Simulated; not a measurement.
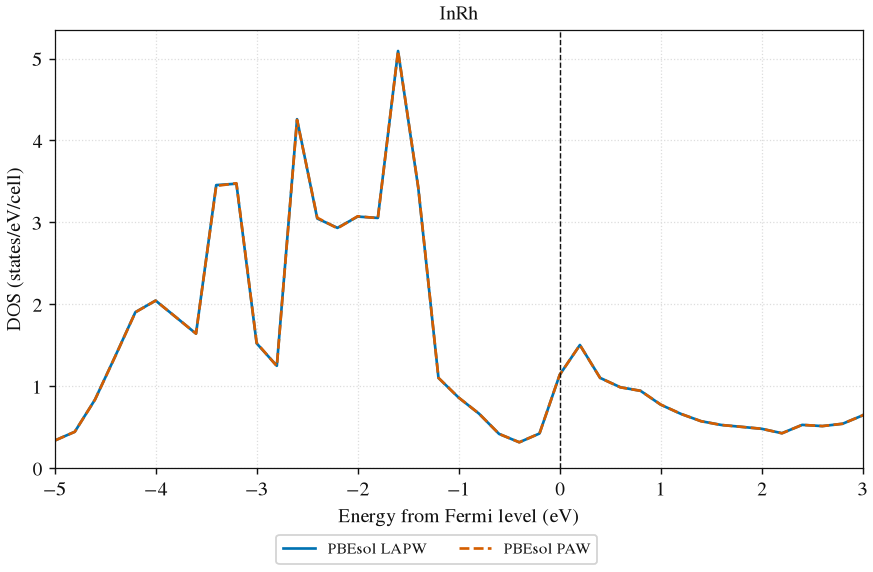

Total densities of states of InRh, space group Pm-3m (No. 221), 2 atoms in the cell, by two methods on the same cell. Each is counted from its own Fermi level.

### What changes from one method to the other?

PBEsol LAPW gives a metal with about 1 states per eV and cell at the Fermi level and PBEsol PAW gives a metal with about 1 states per eV and cell at the Fermi level.

Settings. PBEsol LAPW: DFT, PBEsol, all-electron LAPW, scalar-relativistic, no spin polarisation, 10×10×10 k mesh. PBEsol PAW: DFT, PBEsol, PAW with the program's default frozen-core files, scalar-relativistic, no spin polarisation, 10×10×10 k mesh, 420 eV cutoff, Fermi-Dirac smearing of 0.03 eV.

Cost: of two timed runs behind this (inputs of 2 atoms), the shorter took 25 s of wall time and the longer 38 s, on one thread of Intel Xeon Platinum 8259CL (Skylake/Cascade Lake). The hosts were shared, and the program was a development build.
